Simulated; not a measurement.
## Band-structure calculation of CoSi (part 2 of 2)

Continued. System: CoSi (P2₁3, 8 atoms in the cell). Method: DFT r2SCAN, scalar-relativistic, plane waves, PAW, spin-polarised; cutoff 500 eV, 8×8×8 k-mesh, Gaussian smearing of 0.1 eV, collinear spins. The structure derives from an entry of the Crystallography Open Database.

Geometry of the input (Å; fractional positions):
```
4.4308  0.0000  0.0000
0.0000  4.4308  0.0000
0.0000  0.0000  4.4308
Co 0.1450  0.1450  0.1450
Co 0.3550  0.8550  0.6450
Co 0.6450  0.3550  0.8550
Co 0.8550  0.6450  0.3550
Si 0.8432  0.8432  0.8432
Si 0.6568  0.1568  0.3432
Si 0.3432  0.6568  0.1568
Si 0.1568  0.3432  0.6568
```

```
WARN: the starting moments were not kept: the SCF closed with an absolute magnetisation of 6.9e-5 μB, where they sum to 12 μB in size (4 sites). That is at most 0.1 of that sum. Measured as dr2_m measures the in/out step, that magnetisation stands 1.7e-9 eV from none, at or under the dr2_threshold of 1.0e-7 eV: it is no larger than a step whose dr2_m would equal this threshold. The system may hold no moment; this SCF shows only that its start led to no more than that. To try another start: raise the starting moments (crystal.atoms[].spin, magnetization.per_species, magnetization.initial_magnetization, or on a non-collinear deck that types none of these the spinor_matrix: blocks that start its atoms; where the total moment is fixed, keep their sum and leave initial_magnetization as it is; typed ones take the place of any that the run laid by itself, positive ones on a crystal's lanthanoids without a Hubbard term where scf.initial_density.shell_occupations: [] is typed) or, if the notice of its spin-set hold's release reads "site moments contracting" or "site moments show no strong build", lengthen the hold (scf.mixing.spin_hold: { on: { confirm: 4 } }). Each may lead to a state that holds a moment. A second SCF, from the converged charge density, with the starting moments and any scf.initial_density.shell_occupations laid on it anew, would have followed, and was not run: the deck does not ask for one (magnetization.retry_lost_moments is false, the default). To let it run, set magnetization.retry_lost_moments: true and run the deck again, where that key's refused combinations let it; where memory then withholds it, that run's warning says so.
this state was not tested for a lower state beside it, because the mixer in use, unlike msr1, does not test its closes by its own steps (another_mixer; see scf.mixing.algorithm and scf.lower_state_search)
NSCF: frozen V_eff on 100 k-points
NSCF: frozen V_eff on 119 k-points
SCF converged after 22 iterations
Magnetization: -0.0000 μB (42.0000 up, 42.0000 down)
Absolute magnetization: 0.0001 μB (∫|ρ↑−ρ↓|, with the PAW one-centre terms)
Spin contamination: 0.0000 ħ² per cell (⟨S²⟩ above its minimum at these occupations)
Per-site moments (μB) at R_I (Å): [(-1.117448622584117e-5, 0.9555995914731763), (-1.11744862255472e-5, 0.9555995914731763), (-1.1174486225906487e-5, 0.9555995914731763), (-1.117448622563993e-5, 0.9555995914731763), (2.138538392723052e-6, 0.9555995914731763), (2.1385383927000256e-6, 0.9555995914731763), (2.138538392775149e-6, 0.9555995914731763), (2.138538392853442e-6, 0.9555995914731763)]
Free energy (F): -23086.258511 eV
Harris-Foulkes:  -23086.258511 eV  (|F-HF|=1.64e-8)
Internal energy: -23086.252392 eV  (E = F + TS)
E sigma→0 (E₀):  -23086.255452 eV
Entropy (-TS):   -0.006119 eV (-0.765 meV/atom)
Fermi energy:    16.623695 eV
--- Per-component energies (eV) ---
  E_band       = -1041.021170
  E_kinetic    = 2013.253198
  E_local      = -14228.202903  (includes V_loc(G=0)·N_el)
  E_nonlocal   = 1927.773929
  E_hartree    = 6187.507514
  E_xc         = -848.336956
  E_vxc        = -1139.163635  (∫ρ·V_xc dr)
  E_paw        = -8182.194470  (= ΣΔE_a)
  E_vpaw       = -2058.752678  (= ΣTr[D̂ρ^β])
  E_aug_tail   = 0.000169  (compensation charges beyond the density's cutoff)
  E_vtau       = 69.087331  (kinetic-family band-sum trace: ∫τ·v_τ [+ j·A + Jᵃ·Aᵃ] dr)
  E_ewald      = -9954.566317
  E_core_change = -1.486557  (= ΣΔE_core)
  E_smearing   = -0.006119  (= −TS)
  E_closure    = 0.000000  (closes the sum)
  Σ components = -23086.258511   (vs F -23086.258511, Δ=0.00e0)
--- Forces (eV/Å), atoms counted from 1 ---
  atom   1  Co    -0.01918700    -0.01918700    -0.01918700
  atom   2  Co     0.01918700     0.01918700    -0.01918700
  atom   3  Co    -0.01918700     0.01918700     0.01918700
  atom   4  Co     0.01918700    -0.01918700     0.01918700
  atom   5  Si     0.00050548     0.00050548     0.00050548
  atom   6  Si    -0.00050548    -0.00050548     0.00050548
  atom   7  Si     0.00050548    -0.00050548    -0.00050548
  atom   8  Si    -0.00050548     0.00050548    -0.00050548
  max |Σ_I F_I| component: 1.26e-16 eV/Å
--- Stress (GPa, compression-positive) ---
       -7.469953      -0.000000       0.000000
       -0.000000      -7.469953       0.000000
        0.000000       0.000000      -7.469953
  P = ⅓ Tr σ = -7.4700 GPa (-74.700 kbar)
--- Band table (eV; the first three rows and the last of 90) ---
  k-point 0 ↑: bands = ["-81.7217", "-81.7103", "-81.7103", "-81.7103", "-43.6465", "-43.6465", "-43.6465", "-43.6030", "-43.5844", "-43.5844", "-43.5844", "-43.5466", "-43.5466", "-43.5306", "-43.5306", "-43.5306", "2.1411", "7.9812", "7.9812", "7.9812", "10.7444", "10.7444", "10.7444", "12.6341", "12.6341", "12.6341", "13.3338", "13.3577", "13.3577", "13.7879", "13.7879", "13.7879", "14.1593", "14.1593", "14.1593", "15.6141", "15.6141", "15.6141", "15.7565", "15.7565", "16.5963", "16.5963", "16.5963", "19.3058", "19.3058", "19.3058", "19.6430", "19.6430", "20.3130", "20.3130", "20.3130", "21.7015", "22.9558", "22.9558", "22.9558", "25.3876", "25.3876", "25.3876", "26.5832", "27.3790", "27.3790", "27.3790"]
  k-point 1 ↑: bands = ["-81.7214", "-81.7116", "-81.7102", "-81.7094", "-43.6505", "-43.6471", "-43.6410", "-43.6043", "-43.5905", "-43.5859", "-43.5766", "-43.5463", "-43.5451", "-43.5320", "-43.5317", "-43.5298", "2.2642", "7.1336", "8.0611", "8.5896", "10.2860", "10.8174", "11.3781", "11.9971", "12.3647", "13.1938", "13.2245", "13.3859", "13.5571", "13.7401", "13.7877", "13.8017", "14.0727", "14.1376", "14.3801", "15.4858", "15.5017", "15.7292", "15.7612", "15.7890", "16.4003", "16.5507", "16.9007", "18.7740", "18.8995", "19.1614", "19.2991", "19.9578", "20.5200", "20.5596", "20.8156", "22.1318", "22.1584", "23.4186", "24.0841", "24.6874", "24.7280", "25.0021", "26.4306", "27.6478", "28.2076", "28.3342"]
  k-point 2 ↑: bands = ["-81.7204", "-81.7133", "-81.7099", "-81.7089", "-43.6528", "-43.6487", "-43.6345", "-43.6079", "-43.5945", "-43.5893", "-43.5679", "-43.5455", "-43.5414", "-43.5348", "-43.5340", "-43.5299", "2.6299", "6.0857", "8.2949", "9.0836", "10.0860", "10.9805", "11.3208", "11.8846", "12.0976", "12.8521", "13.4568", "13.4684", "13.7091", "13.8078", "13.8286", "13.8604", "14.0348", "14.2083", "14.5258", "15.2180", "15.4483", "15.6530", "15.7795", "15.9010", "16.2556", "16.4208", "17.3559", "18.3796", "18.4062", "18.6323", "19.1582", "20.3149", "20.7869", "20.8394", "21.5404", "22.2678", "22.7212", "23.5171", "23.6166", "23.9703", "24.7334", "26.2097", "26.3496", "27.7030", "29.0758", "29.6334"]
  k-point 44 ↓: bands = ["-81.7131", "-81.7131", "-81.7131", "-81.7131", "-43.6403", "-43.6403", "-43.6403", "-43.6403", "-43.5756", "-43.5756", "-43.5756", "-43.5756", "-43.5299", "-43.5299", "-43.5299", "-43.5299", "6.6460", "6.6460", "6.6460", "6.6460", "9.2088", "9.2088", "9.2088", "9.2088", "13.4408", "13.4408", "13.4408", "13.4408", "13.6372", "13.6372", "13.6372", "13.6372", "15.1928", "15.1928", "15.1928", "15.1928", "15.3125", "15.3125", "15.3125", "15.3125", "16.3960", "16.3960", "16.3960", "16.3960", "22.4239", "22.4239", "22.4239", "22.4239", "22.6764", "22.6764", "22.6764", "22.6764", "24.7497", "24.7497", "24.7497", "24.7497", "26.3380", "26.3380", "26.3380", "26.3380", "26.7300", "26.7300"]
--- Löwdin populations: 8 sites ---
  site symbol       q [e]    m [muB]
     0     Co     16.6375    -0.0000
     1     Co     16.6375    -0.0000
     2     Co     16.6375    -0.0000
     3     Co     16.6375    -0.0000
     4     Si      4.0838     0.0000
     5     Si      4.0838     0.0000
     6     Si      4.0838     0.0000
     7     Si      4.0838     0.0000
  spilling = 0.013272 (of n_electrons = 84.000000)
--- Bader charges: 8 sites ---
  site symbol  charge [e]  shift [e]    m [muB]
     0     Co     -0.4306     0.0035     0.0000
     1     Co     -0.4306     0.0035     0.0000
     2     Co     -0.4306     0.0035     0.0000
     3     Co     -0.4306     0.0035     0.0000
     4     Si      0.4306     0.0035     0.0000
     5     Si      0.4306     0.0035     0.0000
     6     Si      0.4306     0.0035     0.0000
     7     Si      0.4306     0.0035     0.0000
  estimated error of the sums over rays = 5.3e-4 e
```

## File bader_charges.tsv
```
# site	symbol	x_ang	y_ang	z_ang	partial_charge_e	electrons	volume_ang3	relative_density_drop	shared_charge_e	partial_wave_shift_e	spin_moment_mub
# quadrature_error_electrons = 5.3e-4
0	Co	0.6426	0.6426	0.6426	-0.43061	27.43061	11.06	-	-0.43061	0.00355	-0.00001
1	Co	1.5729	3.7883	2.8580	-0.43062	27.43062	11.06	-	-0.43062	0.00355	-0.00001
2	Co	2.8580	1.5729	3.7883	-0.43062	27.43062	11.06	-	-0.43062	0.00355	-0.00001
3	Co	3.7883	2.8580	1.5729	-0.43061	27.43061	11.06	-	-0.43061	0.00355	-0.00001
4	Si	3.7359	3.7359	3.7359	0.43061	13.56939	10.69	-	0.43061	0.00355	0.00000
5	Si	2.9104	0.6949	1.5205	0.43061	13.56939	10.69	-	0.43061	0.00355	0.00000
6	Si	1.5205	2.9104	0.6949	0.43064	13.56936	10.69	-	0.43064	0.00355	0.00000
7	Si	0.6949	1.5205	2.9104	0.43061	13.56939	10.69	-	0.43061	0.00355	0.00000
```

## File populations.tsv
```
# site	symbol	l	j	q_up	q_dn
# orbitals = lowdin
# n_electrons = 84.000000
# spilling = 0.013272
0	Co	0_3S	-	0.984878	0.984878
0	Co	0_4S	-	0.262772	0.262772
0	Co	1_3P	-	2.996638	2.996638
0	Co	2_3D	-	4.074449	4.074460
1	Co	0_3S	-	0.984878	0.984878
1	Co	0_4S	-	0.262772	0.262772
1	Co	1_3P	-	2.996638	2.996638
1	Co	2_3D	-	4.074449	4.074460
2	Co	0_3S	-	0.984878	0.984878
2	Co	0_4S	-	0.262772	0.262772
2	Co	1_3P	-	2.996638	2.996638
2	Co	2_3D	-	4.074449	4.074460
3	Co	0_3S	-	0.984878	0.984878
3	Co	0_4S	-	0.262772	0.262772
3	Co	1_3P	-	2.996638	2.996638
3	Co	2_3D	-	4.074449	4.074460
4	Si	0_3S	-	0.616031	0.616030
4	Si	1_3P	-	1.425871	1.425868
5	Si	0_3S	-	0.616031	0.616030
5	Si	1_3P	-	1.425871	1.425868
6	Si	0_3S	-	0.616031	0.616030
6	Si	1_3P	-	1.425871	1.425868
7	Si	0_3S	-	0.616031	0.616030
7	Si	1_3P	-	1.425871	1.425868
```

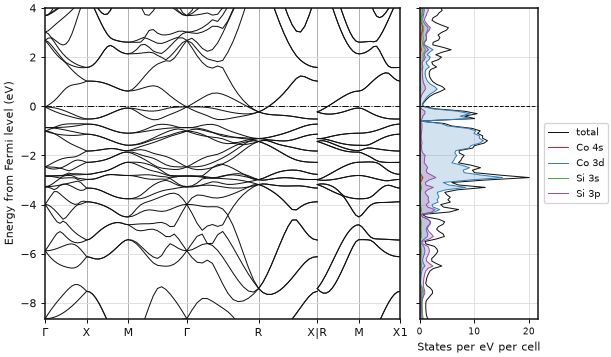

**Figure 1.** Band structure along Γ–X–M–Γ–R–X|R–M–X1 and density of states (projected on Löwdin-orthogonalised atomic shells), with energies from the Fermi level. Bands cross the Fermi level: a metal at this level of theory.

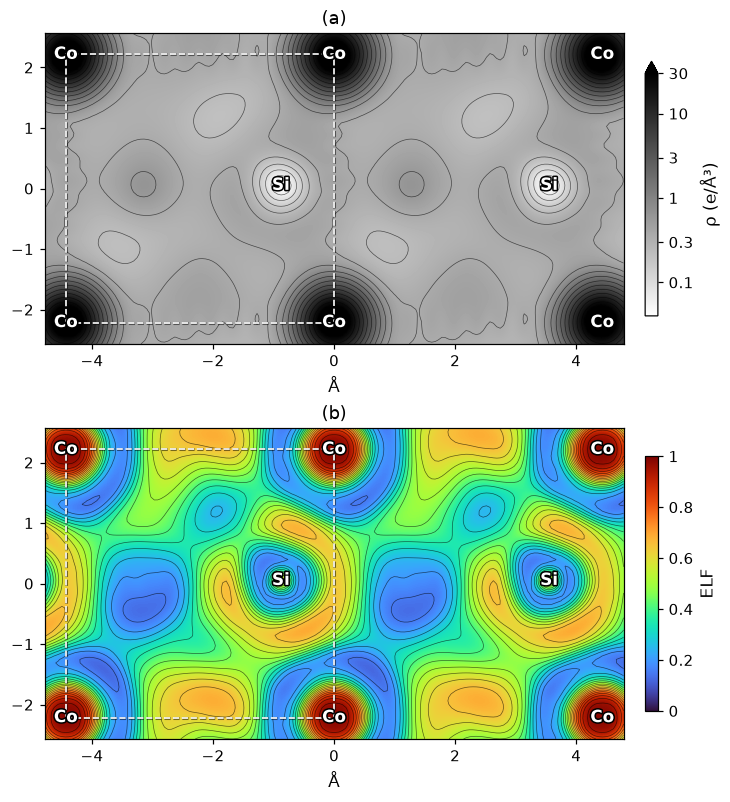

**Figure 2.** (a) valence pseudo-density; (b) ELF on the (100) plane of the conventional cell. Co–Si (2.34 Å): the density is about 0.47 e/Å³ at the midpoint; the ELF is about 0.45 at the midpoint. Co–Si (2.43 Å): the density is about 0.41 e/Å³ at the midpoint; the ELF is about 0.50 at the midpoint. Away from the nuclei the density in this plane falls to 0.21 e/Å³ at its lowest. The strong features right at Co lie inside the PAW spheres (semicore, d or f shells) and say nothing about bonding. The fields are those of the smooth PAW valence density.

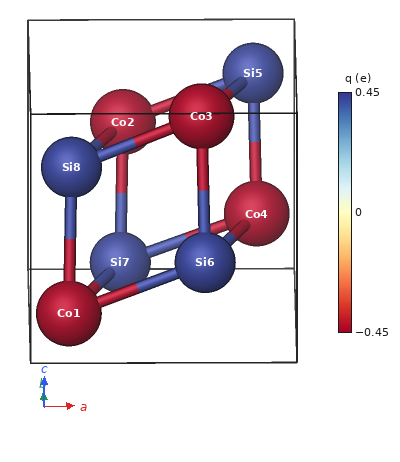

**Figure 3.** Bader charges, as the colour of each atom (ball-and-stick view of the cell of the calculation, seen at an oblique angle; atoms are numbered from 1 in the order of the input). By element: Co −0.43 and Si +0.43 e.

Cost: the r2SCAN single point behind this (8 atoms in its input) took 7.2 min (wall time) on 2 threads of Arm Neoverse V1, with a peak memory of 1.1 GiB. Launch command: `dft run input.yaml --threads 2 --pin off --max-ram 5120MiB --backend cpu --events-out ev --progress --plain --runs-dir out`. The host was shared, and the program was a development build.
